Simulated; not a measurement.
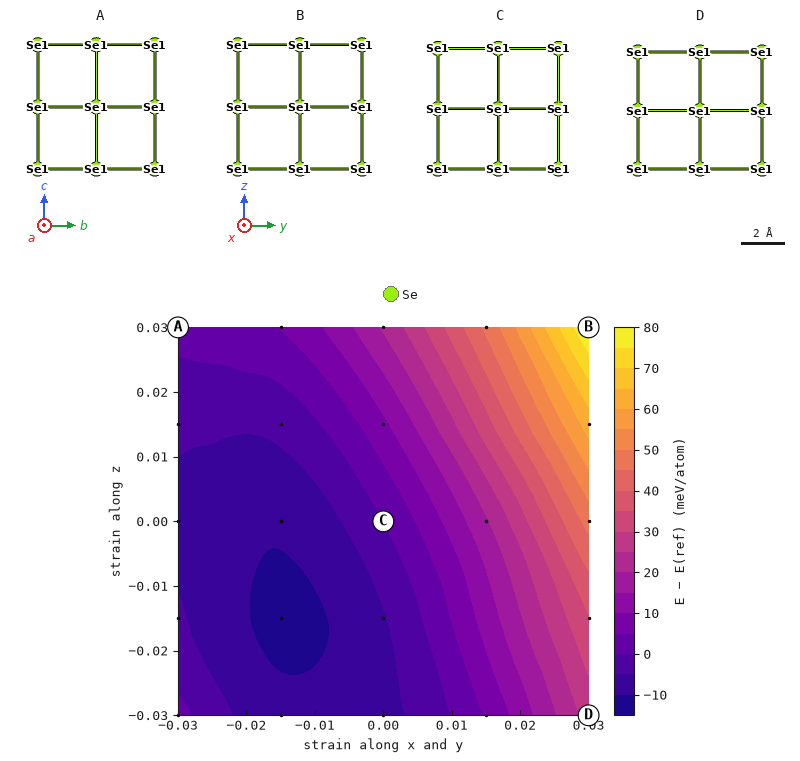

A scan of a crystal of Se (Pm-3m): the cell is strained equally along x and y and separately along z, with the atoms kept at their fractional coordinates. x, y and z are the Cartesian axes of the input. The map is interpolated between the computed points (dots). The lettered frames are marked on it. The picture is a ball-and-stick view of the cell of the calculation, repeated 2 × 2 × 2 with one cell outlined, seen along the a axis.

All numbers below come from an electronic-structure code, DFT LDA, scalar-relativistic, plane waves, PAW. (plane-wave cutoff 420 eV; k-point mesh 16 × 16 × 16; occupations gaussian; smearing width 0.15 eV; no spin polarisation). Energies (free energies at the smearing named) are counted from the cell as listed in its source, which wasn't relaxed.

### Where is the lowest point of the map, and what else does it tell?

In pairs of (strain along x and y; strain along z): the lowest computed point lies at (−0.015, −0.015) (−11.1 meV/atom), the highest at (0.030, 0.030) (79.7 meV/atom). The valley is tilted: raising the in-plane strain is made harder by raising the strain along z (cross term 0.53 of the geometric mean of the two curvatures). Over the ranges scanned the energy rises more along the first axis, the in-plane strain. The pressure runs from −8.5 GPa at (0.030, 0.030) to 4.4 GPa at (−0.030, −0.030). The frames lie at A (−0.030, 0.030): 1.4 meV/atom, B (0.030, 0.030): 79.7 meV/atom, C (0.000, 0.000): 0.0 meV/atom, D (0.030, −0.030): 26.8 meV/atom.

The computed points:

Rows: strain along x and y; columns: strain along z; values in meV/atom; a dash marks a point that wasn't computed.

|  | −0.030 | −0.015 | 0.000 | 0.015 | 0.030 |
| --- | --- | --- | --- | --- | --- |
| −0.030 | 1.4 | −4.4 | −6.0 | −3.7 | 1.4 |
| −0.015 | −8.7 | −11.1 | −9.0 | −3.4 | 5.2 |
| 0.000 | −6.7 | −5.4 | 0.0 | 8.9 | 20.6 |
| 0.015 | 5.4 | – | 19.3 | – | 46.0 |
| 0.030 | 26.8 | 34.7 | 46.9 | 62.1 | 79.7 |

Time and hardware: 20 of the runs behind this (LDA single point) took 2.3 to 7.3 s of wall time each (median 5.5 s), on one thread (processor not recorded). The program was a development build.
